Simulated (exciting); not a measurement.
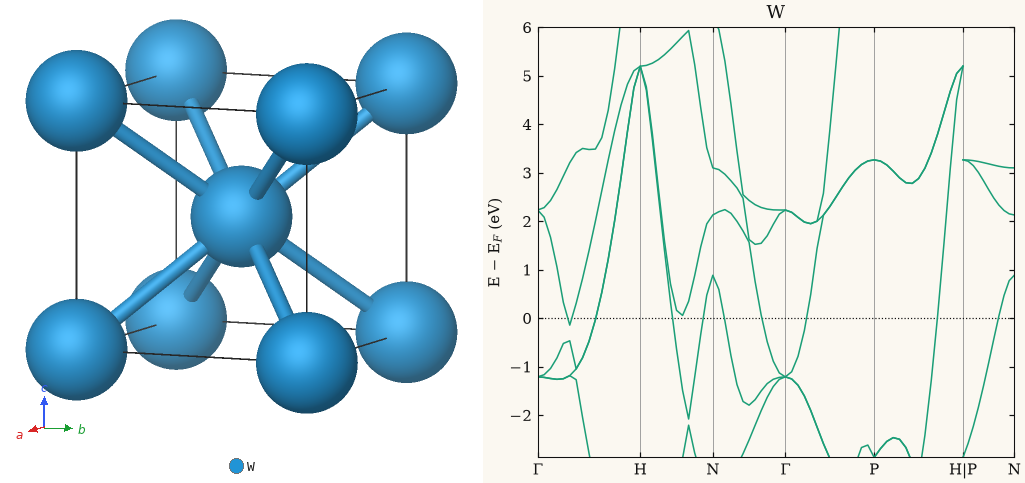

Band structure, beside the structure. Energies are counted from the Fermi level.

The exciting input:

```xml
<input>
  <title>W</title>
  <structure speciespath="./" tshift="false">
    <crystal scale="1">
      <basevect>-2.990198684671 2.990198684671 2.990198684671</basevect>
      <basevect>2.990198684671 -2.990198684671 2.990198684671</basevect>
      <basevect>2.990198684671 2.990198684671 -2.990198684671</basevect>
    </crystal>
    <species speciesfile="W.xml" rmt="2.3">
      <atom coord="0.000000000000 0.000000000000 0.000000000000"/>
    </species>
  </structure>
  <groundstate do="fromscratch" ngridk="12 12 12" rgkmax="9" gmaxvr="14" lmaxapw="10" lmaxmat="10" lmaxvr="8" xctype="LDA_PW" stype="Fermi Dirac" swidth="0.00183747" nempty="12" ValenceRelativity="iora*" epsengy="1e-05" epspot="1e-05" maxscl="60" outputlevel="normal"/>
  <properties>
    <bandstructure>
      <plot1d>
        <path steps="80">
          <point coord="0 0 0" label="G"/>
          <point coord="0.5 -0.5 0.5" label="H"/>
          <point coord="0 0 0.5" label="N"/>
          <point coord="0 0 0" label="G"/>
          <point coord="0.25 0.25 0.25" label="P"/>
          <point coord="0.5 -0.5 0.5" label="H" breakafter="true"/>
          <point coord="0.25 0.25 0.25" label="P"/>
          <point coord="0 0 0.5" label="N"/>
        </path>
      </plot1d>
    </bandstructure>
    <dos nwdos="300" winddos="-0.6 0.5" inttype="tetra" ngrdos="100" nsmdos="1" lmirep="true"/>
    <chargedensityplot>
      <plot3d>
        <box grid="14 14 14">
          <origin coord="0 0 0"/>
          <point coord="1 0 0"/>
          <point coord="0 1 0"/>
          <point coord="0 0 1"/>
        </box>
      </plot3d>
    </chargedensityplot>
    <elfplot>
      <plot3d>
        <box grid="14 14 14">
          <origin coord="0 0 0"/>
          <point coord="1 0 0"/>
          <point coord="0 1 0"/>
          <point coord="0 0 1"/>
        </box>
      </plot3d>
    </elfplot>
    <exccplot>
      <plot3d>
        <box grid="14 14 14">
          <origin coord="0 0 0"/>
          <point coord="1 0 0"/>
          <point coord="0 1 0"/>
          <point coord="0 0 1"/>
        </box>
      </plot3d>
    </exccplot>
  </properties>
</input>
```

System: bcc W, space group Im-3m (No. 229), 1 atom in the primitive cell.

Method: LDA, all-electron LAPW+lo, shipped species files, valence relativity iora*, no spin polarisation, no spin-orbit coupling, 12×12×12 k mesh, Fermi-Dirac smearing of 0.05 eV (exciting sodium).

Metal, semiconductor or insulator?

A metal: bands cross the Fermi level along this path.

Spin-orbit coupling is left out, which matters for W. Bands are joined in order of energy, so crossings between the computed points show as kinks or gaps.

Cost: the LDA band structure behind this took 62 s (wall time) on one thread of Arm Neoverse V1. The command was `OMP_NUM_THREADS=1 exciting_smp`. The host was shared with other jobs, which can slow a run.
